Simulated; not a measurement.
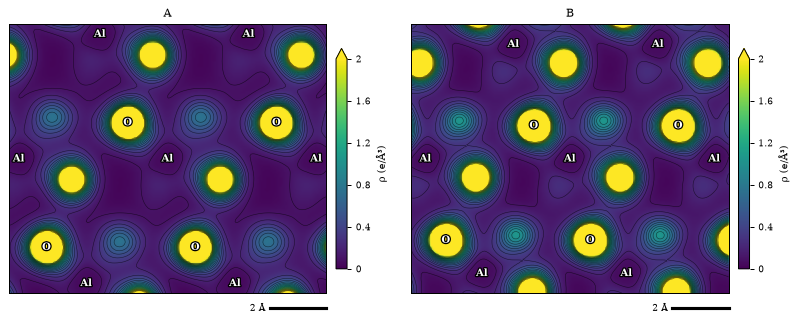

Al$_{2}$O$_{3}$. The valence electron density of two cells that differ in size and shape, on the (010) plane of each (indices in the axes of the calculation cell), at one length scale and on one colour scale: A has 9.8 Å³ an atom and B 8.0.

Space group R-3; a cell that goes back to a database of computed crystals (as listed there, or changed since), not necessarily the ambient phase.

Theory: DFT LDA, scalar-relativistic, plane waves, PAW.

The density is the valence pseudo-density of a PAW calculation; it isn't the true density close to the nuclei.

### What changes from the larger cell to the smaller?

From the larger cell to the smaller, the shortest Al–O contact goes from 1.92 to 1.75 Å, and the density at its midpoint from 0.59 to 0.82 e/Å³; the pressure goes from −23 to 28 GPa; the Kohn–Sham gap goes from 4.4 eV to 7.2 eV.

Time and hardware: of two timed runs behind this (LDA single point; inputs of 10 atoms), the shorter needed 3.1 s of wall time and the longer 3.6 s, on 2 threads of AMD EPYC 7R43 (Zen 3). The hosts were shared, and the program was a development build.
